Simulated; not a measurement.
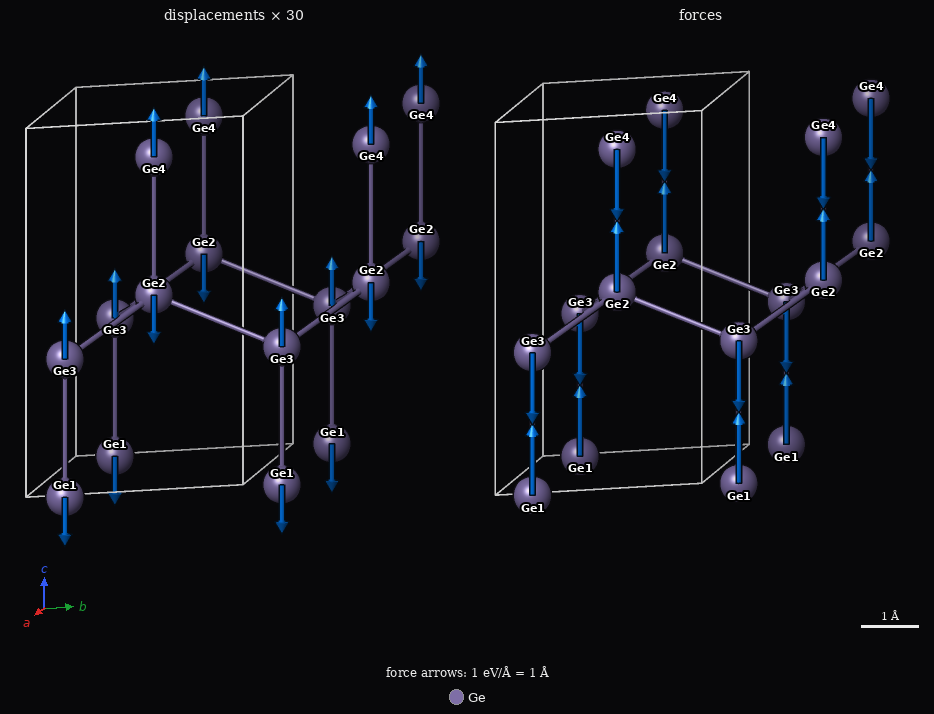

Left: a symmetric starting cell of Ge, with blue arrows for the displacements applied to it (without the part that the change of the cell carries along). Right: the displaced structure with the computed forces. Besides, the cell is strained by +1.1 % along c and −4.9 % across it (volume −8.6 %). A ball-and-stick model of the cell of the calculation, repeated 2 × 2 × 1 with one cell outlined, seen slightly off an axis.

All numbers below come from an electronic-structure code, DFT PBEsol, scalar-relativistic, plane waves, PAW. (plane-wave cutoff 420 eV; k-point mesh 12 × 12 × 6; occupations gaussian; smearing width 0.1 eV; no spin polarisation)

How do the forces relate to the distortion?

Atoms are displaced by 0.03 Å relative to the cell: Ge2 0.03 Å along −c. No relaxation follows. The starting cell wasn't computed here and needn't be at equilibrium, so the pressure needn't be due to the change alone. The pressure is 8.8 GPa (not all of it need come from the change, since the unchanged cell can be under pressure at this level too). The principal stresses (compression positive) are −2.1 GPa along c and 14.3 GPa across it. The largest forces, 1.3 eV/Å, act on Ge1, Ge2, Ge3 and Ge4; on Ge2 it points along +c. The forces point straight back along the displacements (cosine −1.00). Among the bonded contacts that change: Ge–Ge 2.453 → 2.328 Å, Ge–Ge 2.469 → 2.557 Å. The space group stays P6_3/mmc (No. 194).

The PBEsol single point behind this (4 atoms in its input) took 5 s of wall time on one thread (processor not recorded). Command: `dft run input.yaml --threads 1 --pin off --max-ram 1331MiB --backend cpu --events-out ev --progress --plain --runs-dir out`. The program was a development build.
